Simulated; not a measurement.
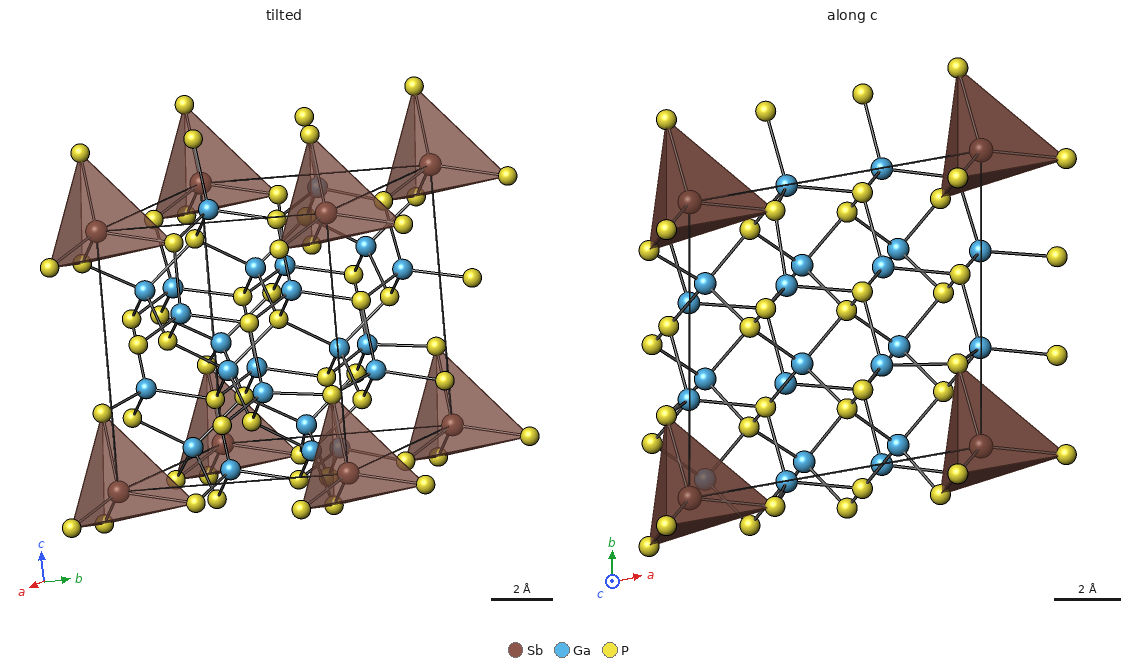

Polyhedral representation of a periodic structure, projected slightly off an axis and along the c axis. The parallelepiped is the simulation cell. A few atoms beyond the faces are included.

Describe the arrangement of the atoms.

The structure is one of Ga₁₇SbP₁₈. In the cell are 17 Ga, 1 Sb, 18 P, which makes 1 formula unit. The polyhedra are SbP4 tetrahedra; they share no atoms with one another. The coordination shell of Sb holds four P in a tetrahedral arrangement at about 2.6 Å. The coordination shell of Ga holds four P in a tetrahedral arrangement at about 2.3 to 2.4 Å. The bonds build a three-dimensional framework.

Its origin is a structure listed in the Materials Project, repeated into a supercell with a point defect put in. The atoms were relaxed in a fixed cell with DFT PBE, scalar-relativistic, plane waves, PAW.

Run time: the PBE relaxation behind this (36 atoms in its input) took 2.5 min on 4 threads of Arm Neoverse V2, with a peak memory of 2.8 GiB. The host was shared, so the time is rough. The program was a development build.
